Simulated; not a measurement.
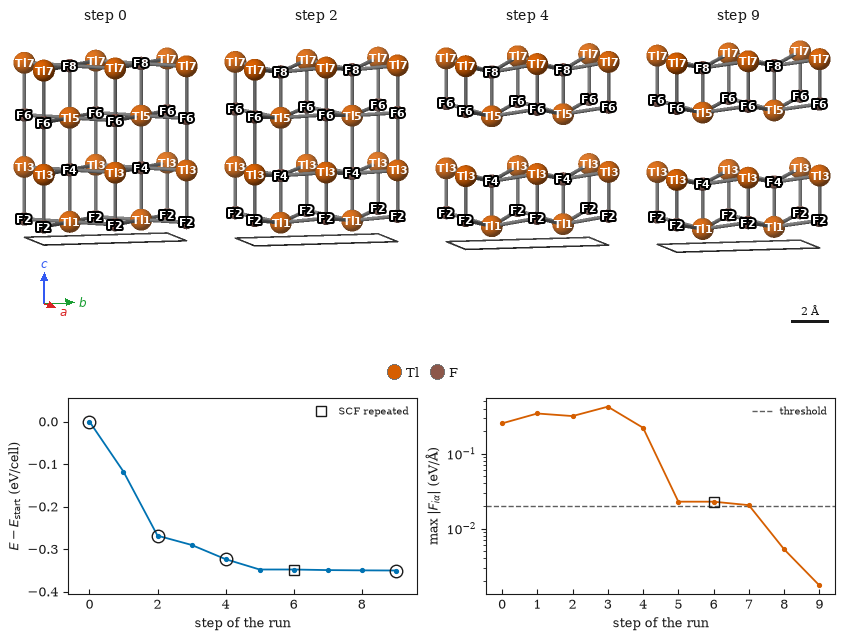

Frames of a relaxation of a slab of composition TlF (cut from the Fmmm phase), marked on the history of the run. Style: ball-and-stick. Shown: the 1 × 2 repeat of the cell, outlined in the plane, without the vacuum, slightly off an axis.

The slab is the (0 0 1) face of TlF.

These are results of DFT PBE, scalar-relativistic, plane waves, PAW, not measurements.

Input
```yaml
crystal:
  lattice:
    - [4.0210359109, 0.0, 0.0]
    - [-0.0026438795, 4.0210350417, 0.0]
    - [0.0, 0.0, 23.5359187685]
  atoms:
    - { symbol: Tl, position: [0.5, 0.5, 0.3186618748] }
    - { symbol: F, position: [0.0, 0.0, 0.3186618748] }
    - { symbol: Tl, position: [0.0, 0.0, 0.4395539583] }
    - { symbol: F, position: [0.5, 0.5, 0.4395539583] }
    - { symbol: Tl, position: [0.5, 0.5, 0.5604460417] }
    - { symbol: F, position: [0.0, 0.0, 0.5604460417] }
    - { symbol: Tl, position: [0.0, 0.0, 0.6813381252] }
    - { symbol: F, position: [0.5, 0.5, 0.6813381252] }
basis:
  ecutwfc: 420
kpoints:
  mp_grid: { grid: [7, 7, 1] }
hamiltonian:
  xc: pbe
scf:
  occupations: { method: gaussian, width: 0.05 }
output:
  forces: true
  eigenvalues: true
relax:
  adjacent_minimum: "off"
  f_tol: 0.02
  max_steps: 60
efield:
  axis: 3
  dipole_correction: true
  ramp_width: 0.04
```

Run as
```bash
dft run input.yaml --threads 2 --pin off --max-ram 5632MiB --backend cpu --events-out ev --progress --plain --runs-dir out
```

**What happens along the run?**

The largest moves relative to the layer's centre, 0.79 Å, are those of F4 and F6. F6 goes along the normal (+c). Largest moves by element: F 0.79 Å, Tl 0.39 Å. The cell doesn't change. Some distances before and after: F4–Tl5 2.845 → 3.917 Å, F2–Tl3 2.845 → 2.448 Å, Tl1–F2 2.844 → 2.889 Å. Over 8 accepted moves (9 points after the start) the energy falls by 0.350 eV per cell of the calculation. Largest force component: 0.25 eV/Å at the start, 0.0017 eV/Å at the end. 1 step only repeated the SCF at the same geometry. Cost: 2.1 min on 2 threads of Arm Neoverse V2, on a shared host, peak memory 0.64 GiB. From step 0 to 2: F atoms move most (0.35 Å), energy −0.268 eV per cell of the calculation. From step 2 to 4: F atoms move most (0.30 Å), energy −55.3 meV per cell of the calculation. From step 4 to 9: F atoms move most (0.23 Å), energy −26.7 meV per cell of the calculation.

```json
{"step": "0", "E − E(0), meV/atom": "0.00", "largest force component, eV/Å": "0.2543", "note": ""}
{"step": "1", "E − E(0), meV/atom": "-14.72", "largest force component, eV/Å": "0.3448", "note": ""}
{"step": "2", "E − E(0), meV/atom": "-33.54", "largest force component, eV/Å": "0.3185", "note": ""}
{"step": "3", "E − E(0), meV/atom": "-36.26", "largest force component, eV/Å": "0.4252", "note": ""}
{"step": "4", "E − E(0), meV/atom": "-40.45", "largest force component, eV/Å": "0.2221", "note": ""}
{"step": "5", "E − E(0), meV/atom": "-43.49", "largest force component, eV/Å": "0.0229", "note": ""}
{"step": "6", "E − E(0), meV/atom": "-43.49", "largest force component, eV/Å": "0.0228", "note": "same geometry, SCF repeated"}
{"step": "7", "E − E(0), meV/atom": "-43.66", "largest force component, eV/Å": "0.0205", "note": ""}
{"step": "8", "E − E(0), meV/atom": "-43.74", "largest force component, eV/Å": "0.0053", "note": ""}
{"step": "9", "E − E(0), meV/atom": "-43.78", "largest force component, eV/Å": "0.0017", "note": ""}
```
